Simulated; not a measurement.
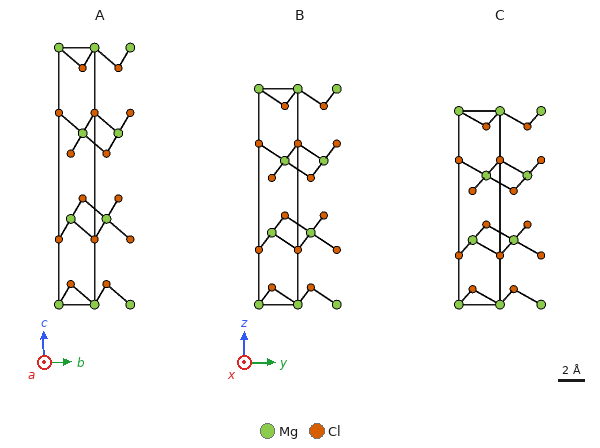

A scan of crystalline MgCl2 (R-3m): the ratio of the cell's length along z to its lengths across, counted as 1 for the reference, is changed at fixed volume (a c/a path), with the atoms kept at their fractional coordinates. x, y and z are the Cartesian axes of the input. A ball-and-stick model of the conventional cell (3 times the calculation's cell), repeated 2 × 2 × 1 with one cell outlined, seen along the a axis. Lengths and directions refer to the drawn axes.

The calculation used DFT LDA, scalar-relativistic, plane waves, PAW. Settings: plane-wave cutoff 420 eV; k-point mesh 9 × 9 × 9; occupations gaussian; smearing width 0.05 eV; no spin polarisation. Energies (free energies at the smearing named) are counted from the relaxed crystal.

Question: Rank the frames from lowest to highest energy.

Answer: Lowest first: B (the relative ratio 1.00, 0.0 meV/atom), C (the relative ratio 0.85, 42.8 meV/atom), A (the relative ratio 1.30, 169.9 meV/atom). Over the whole scan: the lowest computed point lies at the relative ratio 1.00 (0.0 meV/atom). The distortion keeps the space group R-3m. At the relative ratio 1.30 the cell of the drawing goes a 3.567 → 3.268 Å, b 3.567 → 3.268 Å, c 17.104 → 20.373 Å.

Time and hardware: 9 of the runs behind this (LDA single point; inputs of 3 atoms) needed 3.2 to 3.7 s of wall time each (median 3.3 s), on one thread (processor not recorded). The program was a development build.
